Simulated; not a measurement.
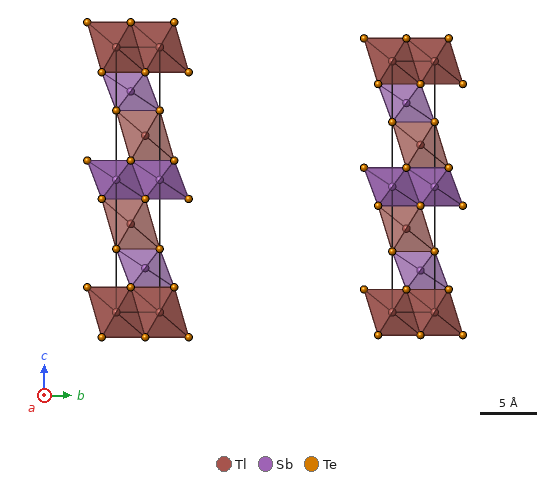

Two geometries of solid TlSbTe2 (built on the measured structure type), drawn at one scale. One is the start of a relaxation, the other its converged end. A polyhedral model of the conventional cell (3 times the calculation's cell), seen along the a axis. Lengths and directions refer to the drawn axes.

Method: DFT, LDA, plane waves, PAW. Settings: plane-wave cutoff 420 eV; k-point mesh 6 × 6 × 6; occupations fermi dirac; smearing width 0.02 eV; no spin polarisation; cell and atoms relaxed; force threshold 0.005 eV/Å.

Q: Which of the two is the end point?

A: The right one is the relaxed one. The largest moves relative to the cell, 0.075 Å, are those of Te atoms. Tl and Sb stay in place. The drawn cell changes as follows: a = b 4.501 → 4.388 Å (−2.5 %), c 23.773 → 22.518 Å (−5.3 %); the volume changes by −10.0 %. Among the contacts that change: Te–Tl 3.433 → 3.259 Å, Sb–Te 3.116 → 3.053 Å. Among the angles between lasting bonds that change: Te–Tl–Te 81.9° → 84.6°, Te–Tl–Te 98.1° → 95.4°, Tl–Te–Tl 81.9° → 84.6°. The space group stays R-3m (No. 166). After 5 accepted moves (6 points after the start) the energy has fallen by 40.8 meV per atom. Largest force component: 0.04 eV/Å at the start, 0.0031 eV/Å at the end. Pressure: −3.38 GPa at the start and −0.01 GPa at the end. The SCF was repeated once at an unchanged geometry on a basis and grid sized afresh for the cell, which shifted the energy by 0.7 meV per atom at most.

Run time: the LDA relaxation behind this (4 atoms in its input) took 20 s (wall time) on 2 threads of Intel Xeon Platinum 8488C (Sapphire Rapids). Launch command: `dft run input.yaml --threads 2 --pin off --max-ram 2211MiB --backend cpu --events-out ev --progress --plain --runs-dir out`. The host was shared, so the time is rough. The program was a development build.
